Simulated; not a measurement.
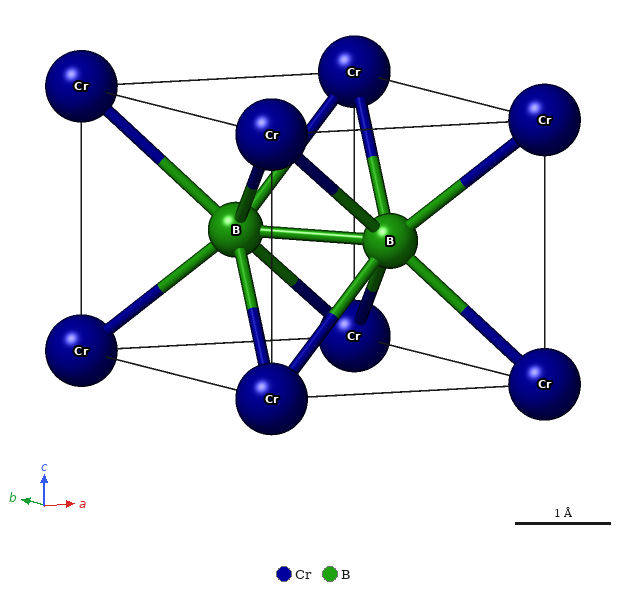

Normal modes of a crystal of CrB$_{2}$, space group P6/mmm (No. 191), at the zone centre. Style: ball-and-stick. Shown: the cell of the calculation, from a free direction.

These are results of DFT LDA, scalar-relativistic, plane waves, PAW, not measurements.

Input file:
```yaml
crystal:
  lattice:
    - [2.9461135843, 0.0, 0.0]
    - [-1.4730567922, 2.5514092064, 0.0]
    - [0.0, 0.0, 2.8630350367]
  atoms:
    - { symbol: Cr, position: [0.0, 0.0, 0.0] }
    - { symbol: B, position: [0.3333333333, 0.6666666667, 0.5] }
    - { symbol: B, position: [0.6666666667, 0.3333333333, 0.5] }
basis:
  ecutwfc: 420
kpoints:
  mp_grid: { grid: [18, 18, 14] }
hamiltonian:
  xc: lda
scf:
  occupations: { method: fermi_dirac, width: 0.15 }
output:
  eigenvalues: true
phonons:
  method: dfpt
  eigenvectors: true
```

Run as
```bash
dft run input.yaml --threads 1 --pin off --max-ram 3072MiB --backend cpu --events-out ev --progress --plain --runs-dir out
```

The frequencies depend somewhat on the k-mesh and the smearing.

Which optical modes does it have, at what frequencies, and is it stable there?

The calculation's cell holds 3 atoms, so there are 6 optical modes, in 4 levels. The optical modes span E₁u + A₂u + B₁g + E₂g. No level is unstable.

| level | symmetry | frequency (cm⁻¹) | activity |
| --- | --- | --- | --- |
| 1 | E₁u | 441 | infrared-active |
| 2 | A₂u | 452 | infrared-active |
| 3 | B₁g | 556 | silent |
| 4 | E₂g | 948 | Raman-active |

In this calculation the crystal has no gap, so free carriers would screen its infrared response.

The modes drawn as arrows (one member of each degenerate set):

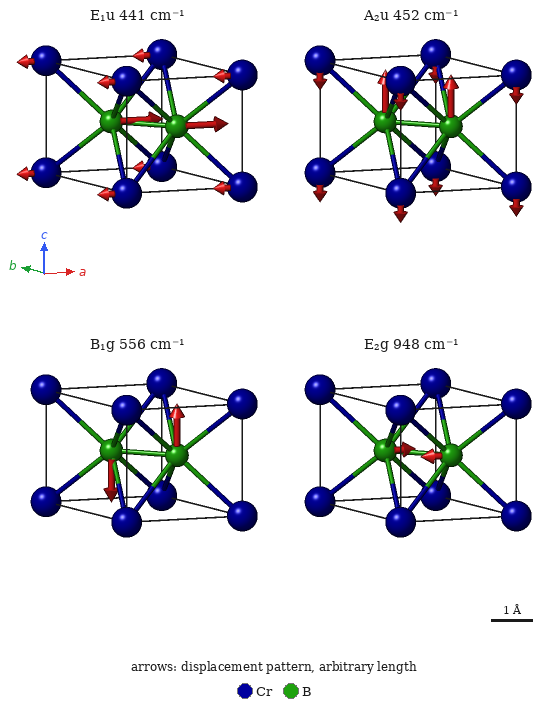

Limits of the set-up: an element that often carries a moment was run without spin polarisation.

Time and hardware: a run of the LDA phonon calculation behind this needed 2.5 min (wall time) on one thread of Arm Neoverse N1, with a peak memory of 1 GiB. The host was shared, and the program was a development build.
